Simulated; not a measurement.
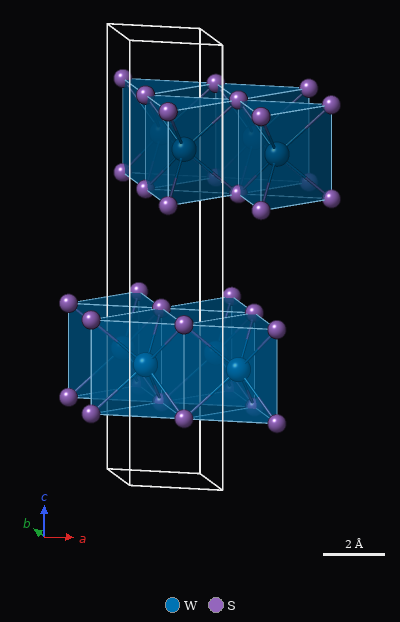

*The starting structure (polyhedral view of the cell of the calculation, repeated 2 × 2 × 1, seen slightly off an axis; polyhedra are completed across the faces of the cell).*

**WS2: geometry relaxation**

The run: geometry relaxation of WS2 (P6₃/mmc, 6 atoms in the cell). Method and program: DFT PBE, scalar-relativistic, plane waves, PAW, no spin polarisation.

The structure derives from a Materials Project entry.

Log
```
Engine: dft, x86_64-unknown-linux-gnu
Pseudopotentials: kind: paw
Pseudopotential: W, paw, valence charge 14, recommended cutoff 420 eV (normal), W.paw
Pseudopotential: S, paw, valence charge 6, recommended cutoff 420 eV (normal), S.paw
Functional definition: PBE
  parameter kappa = 0.804
  parameter beta = 0.06672455060314922
  exchange = pbe_x(kappa = kappa, mu = beta*pi^2/3)
  correlation = pbe_c(beta = beta)
Crystal: 6 atoms, lattice volume = 130.874 Å³
Basis set: ecut = 420 eV, 2593 PW (Γ), exchange–correlation on 48×48×200 points (8 copies of the dense FFT grid, shifted against one another)
Bands: 32, of which v1, the nominal top of the filled ones, is band 26 counted from 1 (25 counted from 0)
Symmetry: 24 space group operations
Space group: P63/mmc (ITA 194), of the structure as read, at distance tolerance 5.1e-5 Å
k-points: 38 of 288
Non-local potential: W, projectors of the file, l = 0: 3, l = 1: 2, l = 2: 2, l = 3: 1
Non-local potential: S, projectors of the file, l = 0: 2, l = 1: 2, l = 2: 2
PAW form: soft (Blöchl's): semilocal exchange-correlation on the pseudo side does not see the compensation charge
PAW one-centre angular grid: W, 590 points (default); XC on 64 Gauss nodes
PAW one-centre angular grid: S, 110 points (default); XC on 64 Gauss nodes
Initial density: superposition of atomic densities (neutral atoms: chi_scale 0, normalization atom), corrected by the library's trained network
Initial wavefunctions: pseudopotential atomic-orbital guess
Functional: x = pbe(κ = 0.804, μ = 0.2195149727645171), c = pbe(β = 0.06672455060314922)
SCF iter   1: F=—  HF=-24382.877005 eV  |F-HF|=—  |Δ(HF+E_count)|=         —  Δρ=5.27e-3  dr2=5.03e-2  ethr=1.77e-3  ⟨swp⟩=7.3  Hψ=5850  notcnv=0
preconditioner: auto → Resta (q_TF=auto, 2.339 Å⁻¹)  ε∞=6.5  [insulator: Δε(μ)=1.576 eV  Ē_g=8.268 eV  σ=0.020 eV  W_gap=1.00  n_scr=28 (ndim 8)  ℏωp=19.5 eV  f_vac=0.186  D(μ)=0.00/eV (n_scr^D=0)  ε∞_Penn≈6.5]
SCF iter   2: F=—  HF=-24382.878649 eV  |F-HF|=—  |Δ(HF+E_count)|=   1.64e-3  Δρ=2.68e-3  dr2=4.86e-3  ethr=9.67e-5  ⟨swp⟩=2.3  Hψ=2061  notcnv=0  defer=61
SCF iter   3: F=—  HF=-24382.881780 eV  |F-HF|=—  |Δ(HF+E_count)|=   3.13e-3  Δρ=1.33e-3  dr2=1.60e-3  ethr=9.35e-6  ⟨swp⟩=2.1  Hψ=1847  notcnv=0  defer=61
SCF iter   4: F=—  HF=-24382.883023 eV  |F-HF|=—  |Δ(HF+E_count)|=   1.24e-3  Δρ=1.58e-4  dr2=6.84e-5  ethr=3.07e-6  ⟨swp⟩=2.0  Hψ=1811  notcnv=0  defer=61
SCF iter   5: F=—  HF=-24382.882951 eV  |F-HF|=—  |Δ(HF+E_count)|=   7.13e-5  Δρ=5.70e-5  dr2=1.49e-5  ethr=1.32e-7  ⟨swp⟩=2.0  Hψ=1823  notcnv=0  defer=61
SCF iter   6: F=—  HF=-24382.882953 eV  |F-HF|=—  |Δ(HF+E_count)|=   1.30e-6  Δρ=2.36e-5  dr2=1.56e-6  ethr=2.86e-8  ⟨swp⟩=2.0  Hψ=1622  notcnv=0  defer=61
SCF iter   7: F=-24382.882954 eV  HF=-24382.882954 eV  |F-HF|=2.79e-8  |Δ(HF+E_count)|=   1.47e-6  Δρ=5.30e-6  dr2=5.78e-8  ethr=1.92e-10  ⟨swp⟩=13.6  Hψ=10288  notcnv=0
SCF 1 converged in 7 iterations: F = -24382.882954 eV  dr2 = 5.78e-8
  greatest PAW one-centre occupation: 1.000 electrons in one spin orbital (limit 2), on the W atom at site 1 (counted from 0), in its partial waves of l = 0
relax step   1: F+E_penalty+E_count = -24382.88295403 eV  Δ(F+E_penalty+E_count) = +0.000e0 eV  max|allowed force component| = 9.820e-6 eV/Å  Δτ_max = 0.0000 Å  P = -0.001 GPa  Ω = 130.874 Å³  (7 SCF iters, dr2 threshold 1.00e-7 eV, accepted)
Initial density: handed on by an earlier stage of this run
Initial wavefunctions: pseudopotential atomic-orbital guess (no wavefunctions were taken with the density)
iter 1 solved again at ethr=4.72e-7 eV; its pass at ethr=3.10e-3 eV (dr2=2.46e-4 eV) is discarded
SCF iter   1: F=—  HF=-24382.883045 eV  |F-HF|=—  |Δ(HF+E_count)|=         —  Δρ=5.36e-6  dr2=6.37e-8  ethr=4.72e-7  ⟨swp⟩=4.0  Hψ=9391  notcnv=0
eigensolver tolerance schedule: the retry pair's looser diagonalisation over-reported the residual by 3858.41 of it (diagonalisation noise at 1.43 of the residual, at the tolerance the schedule requests for it); recorded, not acted on — ethr = c·dr2/N_el stays at c = 1.0e-1
preconditioner: auto → Resta (q_TF=auto, 2.339 Å⁻¹)  ε∞=6.5  [insulator: Δε(μ)=1.628 eV  Ē_g=8.299 eV  σ=0.020 eV  W_gap=1.00  n_scr=28 (ndim 8)  ℏωp=19.5 eV  f_vac=0.185  D(μ)=0.00/eV (n_scr^D=0)  ε∞_Penn≈6.5]
SCF iter   2: F=—  HF=-24382.882954 eV  |F-HF|=—  |Δ(HF+E_count)|=   9.07e-5  Δρ=3.07e-6  dr2=1.52e-8  ethr=1.22e-10  ⟨swp⟩=3.7  Hψ=3027  notcnv=0
SCF iter   3: F=—  HF=-24382.882954 eV  |F-HF|=—  |Δ(HF+E_count)|=   2.56e-8  Δρ=1.39e-6  dr2=5.59e-9  ethr=2.92e-11  ⟨swp⟩=2.0  Hψ=1882  notcnv=0
SCF iter   4: F=—  HF=-24382.882954 eV  |F-HF|=—  |Δ(HF+E_count)|=   3.26e-9  Δρ=5.72e-7  dr2=7.17e-10  ethr=1.08e-11  ⟨swp⟩=2.0  Hψ=1688  notcnv=0
SCF iter   5: F=—  HF=-24382.882954 eV  |F-HF|=—  |Δ(HF+E_count)|=   1.57e-9  Δρ=1.54e-7  dr2=7.07e-11  ethr=1.38e-12  ⟨swp⟩=2.1  Hψ=1825  notcnv=0
SCF iter   6: F=-24382.882954 eV  HF=-24382.882954 eV  |F-HF|=7.28e-12  |Δ(HF+E_count)|=  5.46e-11  Δρ=8.41e-8  dr2=1.98e-11  ethr=1.00e-12  ⟨swp⟩=7.2  Hψ=5976  notcnv=0
SCF 2 converged in 6 iterations: F = -24382.882954 eV  dr2 = 1.98e-11
relax step   2: F+E_penalty+E_count = -24382.88295406 eV  Δ(F+E_penalty+E_count) = -2.635e-8 eV  max|allowed force component| = 6.772e-6 eV/Å  Δτ_max = 0.0000 Å  P = -0.001 GPa  Ω = 130.874 Å³  stress off target by 3.63e-3 GPa  SCF on the basis re-selected at this cell (its energy is not comparable with the rows above)  (6 SCF iters)
```

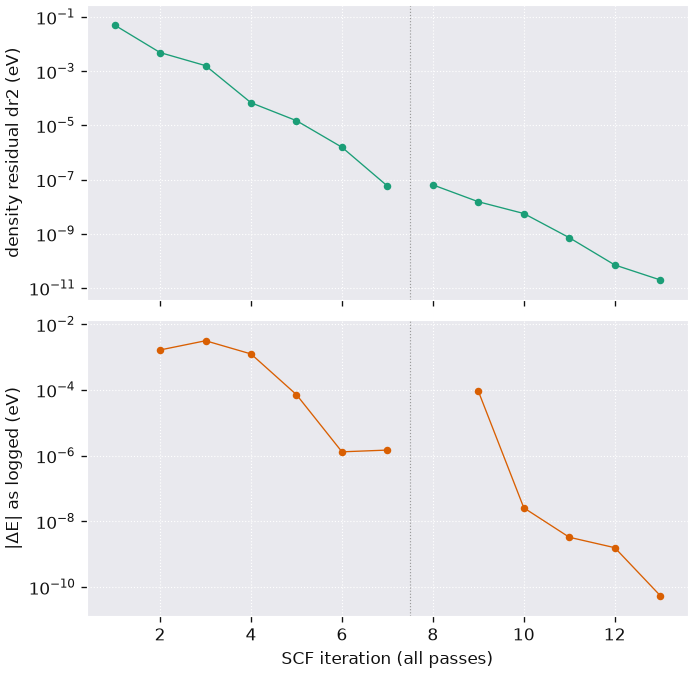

*Convergence of the self-consistent field: density residual dr2 and size of the energy change against the SCF iteration. The dotted lines part the SCF passes of the relaxation: geometry steps, rejected trials and re-solves on a re-selected basis.*

The passes take 7 and 6 iterations.

```
basis re-selected at this cell: Δ(F+E_penalty+E_count) = -2.635e-8 eV, ΔP = -0.000 GPa vs the last step (what re-selecting the basis moved, of the pressure what is left beyond the Pulay correction that the steps carried, after the strain that the cell walked since its last selection, with what the two solves' SCF thresholds leave and, on support functions, any second-order correction that the steps lacked; it is no measure of the basis error at this ecutwfc). This SCF's stress stands 3.63e-3 GPa from its target on what of the cell is left free (relax.cell.stress_tol is 5.00e-2 GPa) and its largest allowed force component is 6.77e-6 eV/Å (relax.f_tol is 5.00e-3 eV/Å): within both
SCF converged after 6 iterations
Free energy (F): -24382.882954 eV
Harris-Foulkes:  -24382.882954 eV  (|F-HF|=7.28e-12)
Internal energy: -24382.882954 eV  (E = F + TS)
E sigma→0 (E₀):  -24382.882954 eV
Fermi energy:    8.952556 eV
--- Per-component energies (eV) ---
  E_band       = -533.492752
  E_kinetic    = 1329.985191
  E_local      = -5419.344050  (includes V_loc(G=0)·N_el)
  E_nonlocal   = 114.493130
  E_hartree    = 2270.025894
  E_xc         = -923.279390
  E_vxc        = -828.637983  (∫ρ·V_xc dr)
  E_paw        = -19526.112662  (= ΣΔE_a)
  E_vpaw       = -270.040405  (= ΣTr[D̂ρ^β])
  E_aug_tail   = -0.000119  (compensation charges beyond the density's cutoff)
  E_ewald      = -2228.650948
  E_smearing   = -0.000000  (= −TS)
  E_closure    = -0.000000  (closes the sum)
  Σ components = -24382.882954   (vs F -24382.882954, Δ=0.00e0)
--- Forces (eV/Å), atoms counted from 1 ---
  atom   1  W      0.00000000     0.00000000     0.00000000
  atom   2  W      0.00000000    -0.00000000    -0.00000000
  atom   3  S     -0.00000000     0.00000000     0.00000677
  atom   4  S      0.00000000    -0.00000000     0.00000677
  atom   5  S     -0.00000000     0.00000000    -0.00000677
  atom   6  S      0.00000000    -0.00000000    -0.00000677
  max |Σ_I F_I| component: 5.78e-18 eV/Å
--- Stress (GPa, compression-positive) ---
       -0.003625       0.000000       0.000000
        0.000000      -0.003625      -0.000000
        0.000000      -0.000000       0.002872
  P = ⅓ Tr σ = -0.0015 GPa (-0.015 kbar)
--- Band table (eV; the first three rows and the last of 38) ---
  k-point 0: bands = ["-66.0054", "-66.0054", "-30.2773", "-30.2773", "-30.1294", "-30.1294", "-30.1294", "-30.1294", "-6.7732", "-6.7576", "-5.1591", "-5.1254", "1.5703", "1.7269", "5.1189", "5.1189", "5.1195", "5.1195", "5.5898", "6.1530", "6.3421", "6.3421", "6.3444", "6.3444", "7.7260", "8.1388", "10.8312", "10.8312", "10.8320", "10.8320", "10.9752", "10.9752"]
  k-point 1: bands = ["-66.0054", "-66.0054", "-30.2773", "-30.2773", "-30.1294", "-30.1294", "-30.1294", "-30.1294", "-6.7655", "-6.7655", "-5.1422", "-5.1422", "1.6463", "1.6463", "5.1192", "5.1192", "5.1192", "5.1192", "5.8465", "5.8465", "6.3433", "6.3433", "6.3433", "6.3433", "7.9605", "7.9605", "10.8316", "10.8316", "10.8316", "10.8316", "10.9807", "10.9807"]
  k-point 2: bands = ["-66.0043", "-66.0043", "-30.2733", "-30.2733", "-30.1518", "-30.1518", "-30.1346", "-30.1346", "-6.6600", "-6.6444", "-5.1169", "-5.0844", "1.7063", "1.8629", "4.8226", "4.8238", "5.2297", "5.2306", "5.2882", "5.6080", "6.1639", "6.1666", "6.4594", "6.6738", "7.6990", "8.0382", "10.6535", "10.7188", "10.7536", "10.7829", "10.8732", "10.8865"]
  k-point 37: bands = ["-65.9870", "-65.9870", "-30.3729", "-30.3729", "-30.3406", "-30.3406", "-30.2095", "-30.2095", "-4.3590", "-4.3590", "-4.2429", "-4.2429", "2.2383", "2.2383", "2.6361", "2.6361", "3.5030", "3.5030", "4.0827", "4.0827", "4.7367", "4.7367", "5.5962", "5.5962", "7.9581", "7.9581", "9.7669", "9.7669", "11.2922", "11.2922", "11.9627", "11.9627"]
--- Relaxed structure (1 steps of the walk, 1 accepted, 1 SCFs on fresh bases) ---
  F+E_penalty+E_count = -24382.88295406 eV   max|allowed force component| = 6.772e-6 eV/Å   (the final SCF, on the basis selected at the relaxed cell)
  cell:  # Å, volume = 130.8743 Å³
    - [3.187775174007298, 2.8933755657588842e-9, 0.0]
    - [-1.593887589509386, 2.760694280796992, 0.0]
    - [0.0, 0.0, 14.8712784403]
  atoms:
    - { symbol: W, position: [0.33333333333333337, 0.6666666666666667, 0.25000000000000006] }
    - { symbol: W, position: [0.6666666666666666, 0.33333333333333337, 0.75] }
    - { symbol: S, position: [0.33333333333333337, 0.6666666666666667, 0.6443541067000002] }
    - { symbol: S, position: [0.6666666666666666, 0.33333333333333337, 0.1443541067] }
    - { symbol: S, position: [0.33333333333333337, 0.6666666666666667, 0.8556458933000001] }
    - { symbol: S, position: [0.6666666666666666, 0.33333333333333337, 0.35564589330000007] }
```

Trajectory as extended XYZ (Å, eV, eV/Å), 2 frames, from step=1 to step=2
```
6
Lattice="3.1878 0.0000 0.0000 -1.5939 2.7607 0.0000 0.0000 0.0000 14.8713" Properties=species:S:1:pos:R:3:forces:R:3 step=1 energy=-24382.88295 pressure_GPa=-0.00
W     0.0000    1.8405    3.7178    0.0000   0.0000   0.0000
W     1.5939    0.9202   11.1535    0.0000   0.0000   0.0000
S     0.0000    1.8405    9.5824    0.0000   0.0000   0.0000
S     1.5939    0.9202    2.1467    0.0000   0.0000   0.0000
S     0.0000    1.8405   12.7245    0.0000   0.0000   0.0000
S     1.5939    0.9202    5.2889    0.0000   0.0000   0.0000
6
Lattice="3.1878 0.0000 0.0000 -1.5939 2.7607 0.0000 0.0000 0.0000 14.8713" Properties=species:S:1:pos:R:3:forces:R:3 step=2 energy=-24382.88295 pressure_GPa=-0.00
W     0.0000    1.8405    3.7178    0.0000   0.0000   0.0000
W     1.5939    0.9202   11.1535    0.0000   0.0000   0.0000
S     0.0000    1.8405    9.5824    0.0000   0.0000   0.0000
S     1.5939    0.9202    2.1467    0.0000   0.0000   0.0000
S     0.0000    1.8405   12.7245    0.0000   0.0000   0.0000
S     1.5939    0.9202    5.2889    0.0000   0.0000   0.0000
```

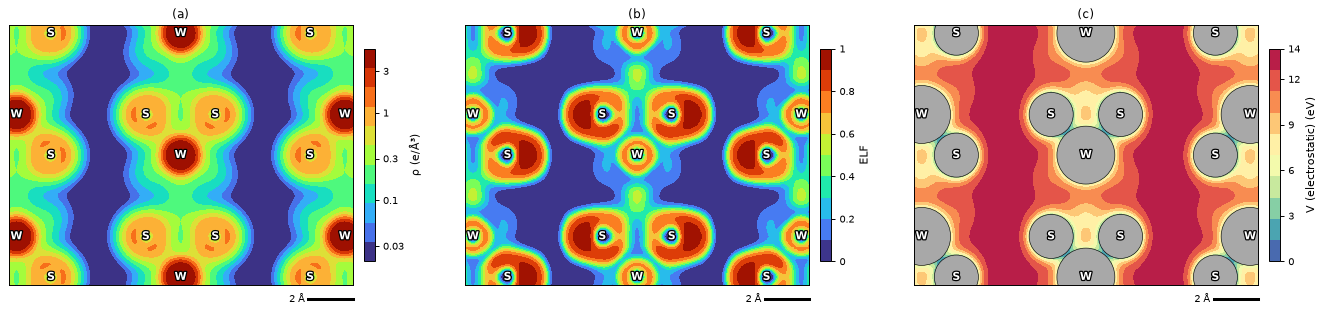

*(a) valence pseudo-density; (b) electron localisation function; (c) electrostatic potential energy of an electron on the (110) plane of the conventional cell. Grey discs, where drawn, cover atomic cores.*

Atoms in the plane: W and S. W–S (2.42 Å): the density is about 0.62 e/Å³ at the midpoint; the ELF is about 0.50 at the midpoint. Away from the nuclei the density in this plane falls to 0.003 e/Å³ at its lowest. The ELF has a maximum of about 0.55 in the space between the atoms. The strong features right at W lie inside the PAW spheres (semicore, d or f shells) and say nothing about bonding. Outside the cores the potential energy rises away from the atoms and is highest about 2.2 Å from the nearest atoms; outside the discs it spans about 13 eV, and its zero is arbitrary. The plotted fields are those of the smooth pseudo-waves, so they aren't physical inside the PAW spheres.

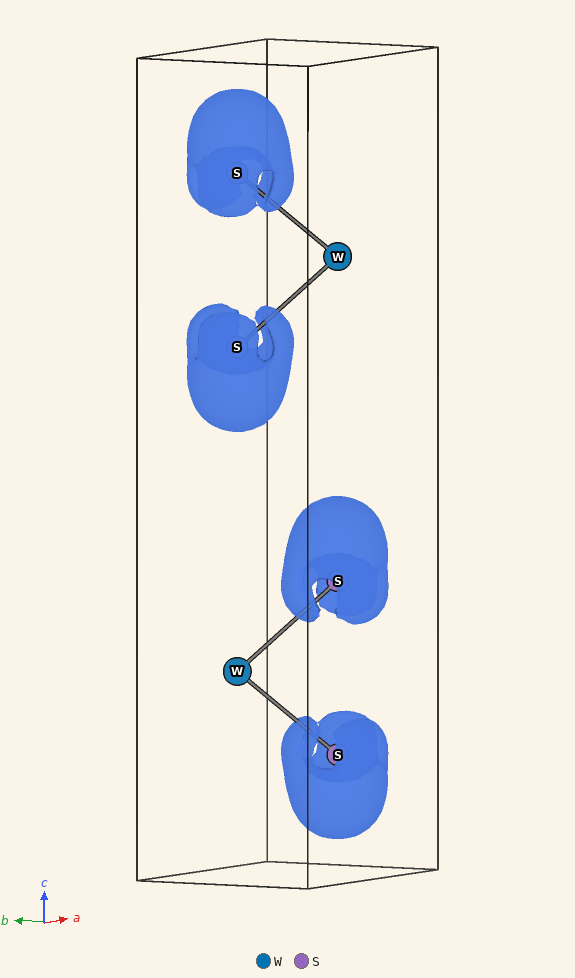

*Isosurface of the ELF at 0.8 (blue), seen at an oblique angle. Core shells and regions of very low density are left out. Sticks mark near contacts. The outline is the cell set on symmetry axes.*

Along the contacts the grid gives the following. W–S (2.42 Å): the ELF is about 0.50 at the midpoint.

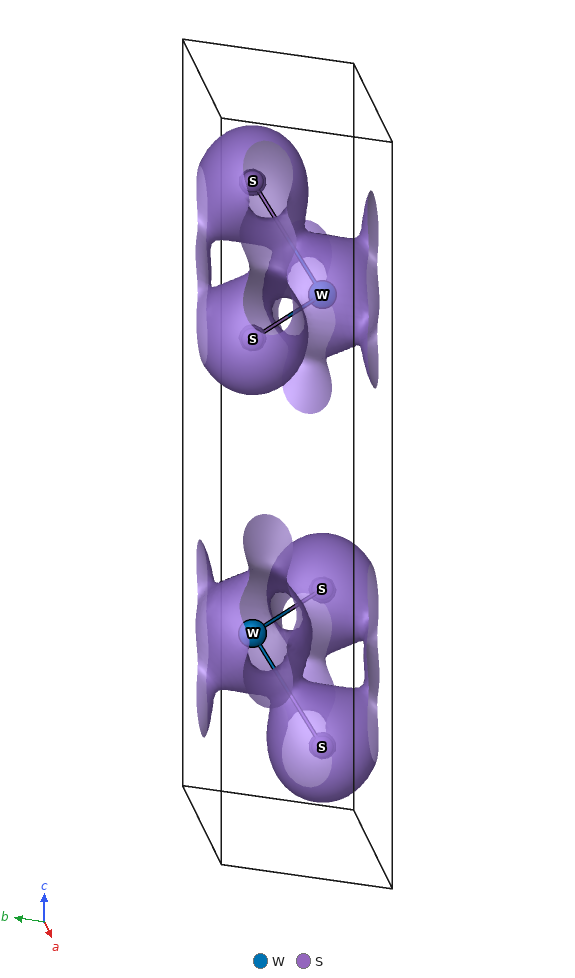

*Isosurface of the valence electron density at 0.5 e/Å³ (purple), seen at an oblique angle. Sticks mark near contacts. The outline is the cell set on symmetry axes.*

At this value the density is joined into sheets; it holds about 70 % of the electrons treated as valence (semicore included). On the grid the lowest density along these lines, outside the cores, is 0.62 e/Å³ (W–S, 2.42 Å).

The run was set up as follows.

Input
```yaml
crystal:
  lattice:
    - [3.187775174, 2.9e-09, 0.0]
    - [-1.5938875895, 2.7606942808, 0.0]
    - [0.0, 0.0, 14.8712784403]
  atoms:
    - { symbol: W, position: [0.3333333333, 0.6666666667, 0.25] }
    - { symbol: W, position: [0.6666666667, 0.3333333333, 0.75] }
    - { symbol: S, position: [0.3333333333, 0.6666666667, 0.6443541067] }
    - { symbol: S, position: [0.6666666667, 0.3333333333, 0.1443541067] }
    - { symbol: S, position: [0.3333333333, 0.6666666667, 0.8556458933] }
    - { symbol: S, position: [0.6666666667, 0.3333333333, 0.3556458933] }
basis:
  ecutwfc: 420
kpoints:
  mp_grid: { grid: [12, 12, 2] }
hamiltonian:
  xc: pbe
scf:
  occupations: { method: gaussian, width: 0.02 }
output:
  forces: true
  stress: true
  eigenvalues: true
  write_density: true
  write_potential: true
  elf: true
  volumetric_format: npy
relax:
  adjacent_minimum: "off"
  f_tol: 0.005
  max_steps: 80
  cell: { stress_tol: 0.05 }
```

Launched with:
```bash
dft run input.yaml --threads 4 --pin off --max-ram 8192MiB --backend cpu --events-out ev --progress --plain --runs-dir out
```

Results in brief

| quantity | value |
| --- | --- |
| outcome | converged |
| space group (tolerance 0.01 Å) | P6₃/mmc (194) |
| electrons treated | 52 |
| free energy | −24382.8830 eV |
| Fermi energy | 8.953 eV |
| gap on the k-point mesh | 1.63 eV |
| pressure | 0.00 GPa |
| final volume | 130.87 Å³ |
| largest force (length of the vector) at the end | under 0.001 eV/Å |
| final cell | a = 3.188 Å, b = 3.188 Å, c = 14.871 Å, α = 90.00°, β = 90.00°, γ = 120.00° |
| hardware | 4 threads of AMD EPYC (Zen 3), 189 GiB of memory available, shared host |
| wall time | 12 s (CPU time 38 s) |
| peak memory | 0.55 GiB |

Spin–orbit coupling is left out, which matters for W.
